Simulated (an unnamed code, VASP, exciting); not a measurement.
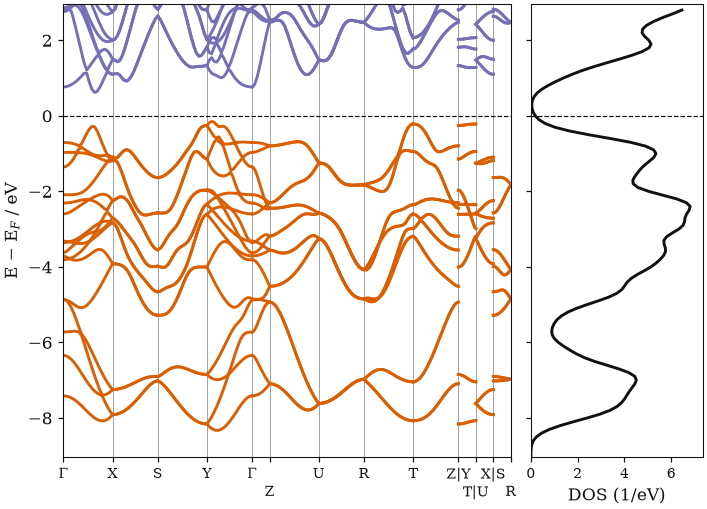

Band structure and density of states. Energies are counted from the Fermi level. The DOS curve is built from the levels of the k mesh with Gaussians 0.55 eV wide, which also blur the band edges; ripples of that width can come from the mesh.

### Which system does the plot belong to?
A. rocksalt GeSe, space group Fm-3m (No. 225), 2 atoms in the primitive cell, volume scaled by a factor 1.25 (cubic a = 6.051 Å); PBE
B. fcc Cu, space group Fm-3m, 1 atom in the primitive cell (cubic a = 3.615 Å); BLYP
C. SnS, space group Pnma, 8 atoms in the cell (a = 11.20 Å, b = 3.99 Å, c = 4.33 Å, α = 90.00°, β = 90.00°, γ = 90.00°); PBE

C. A semiconductor. The gap along this path is 0.77 eV and indirect, from the valence-band top between Y and Γ to the conduction-band bottom between Γ and X; the smallest direct gap is 0.91 eV, between Γ and X. At T the top valence band lies only 0.07 eV lower. The top valence band spans 1.7 eV and the lowest conduction band 2.0 eV. The direct gaps are 2.20 eV at X, 4.30 eV at R and 3.27 eV at Z. A primitive orthorhombic lattice: the path Γ–X–S–Y–Γ–Z–U–R–T–Z|Y–T|U–X|S–R runs through the special points of its Brillouin zone.

Computed with VASP 6.6.1: PBE, VASP PAW PBE potentials, release 64 (Sn_d, S), no spin polarisation, no spin-orbit coupling, 3×8×7 k mesh, 420 eV cutoff.

Spin-orbit coupling is left out, which matters for Sn. LDA, GGA and most meta-GGA functionals understate gaps. In reduced coordinates of the cell that was run, X is (0, 0.5, 0), S is (0, 0.5, 0.5), Y is (0, 0, 0.5), Z is (0.5, 0, 0), U is (0.5, 0.5, 0), R is (0.5, 0.5, 0.5) and T is (0.5, 0, 0.5).

How long it took:

- VASP: 11 min of wall time on 1 core of an Intel Xeon Platinum 8559C (Emerald Rapids), started by `mpirun -np 1 vasp_std > vasp.out`.

The time is that of one run on a shared host, so it is rough.
